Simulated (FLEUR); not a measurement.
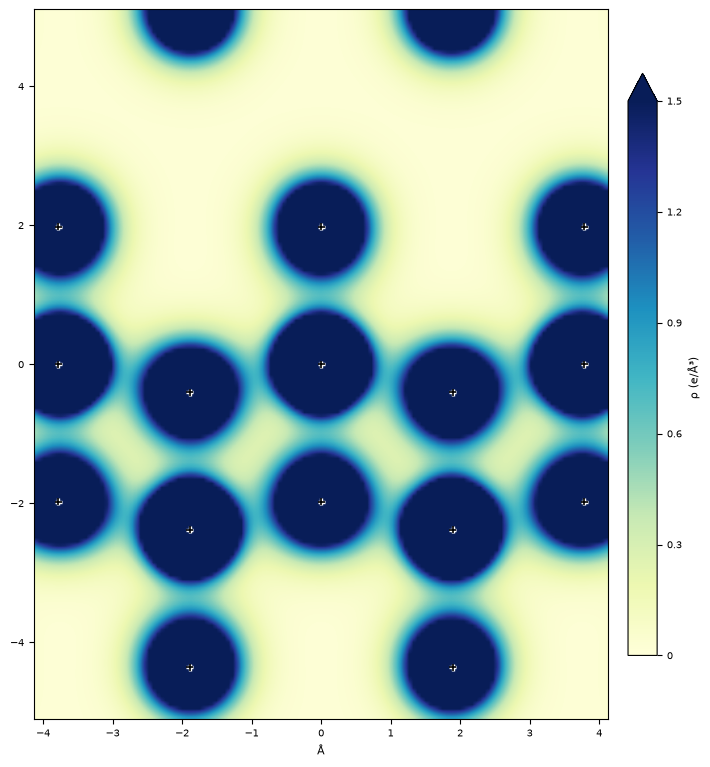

The total electron density on a plane through atoms (crosses mark nuclei in the plane).

Method: Kohn-Sham DFT of a periodic cell, LDA, all-electron in FLEUR.

Candidates:
A. Si, a = 3.83 Å, b = 3.83 Å, c = 6.33 Å, α = 90.00°, β = 90.00°, γ = 120.00°. Space group P6₃/mmc; a cell that goes back to a database of computed crystals (as listed there, or changed since), not necessarily the ambient phase.
B. TiO2, a = 3.78 Å, b = 3.78 Å, c = 9.51 Å, α = 90.00°, β = 90.00°, γ = 90.00°. Space group I4₁/amd.

Which candidate gave the map?

Candidate B: TiO2 on the (100) plane of the conventional cell, which holds Ti and O. Ti–O (1.93 Å): ρ at the midpoint is about 0.75 e/Å³. Ti–O (1.98 Å): ρ is about 0.69 e/Å³ halfway.

Of two timed runs behind this (LDA band structure; inputs of 4 to 6 atoms), the shorter took 1.9 min of wall time and the longer 9.9 min, on 4 MPI ranks of Intel Xeon at 2.5 GHz (Skylake/Cascade Lake). The hosts were shared with other jobs.
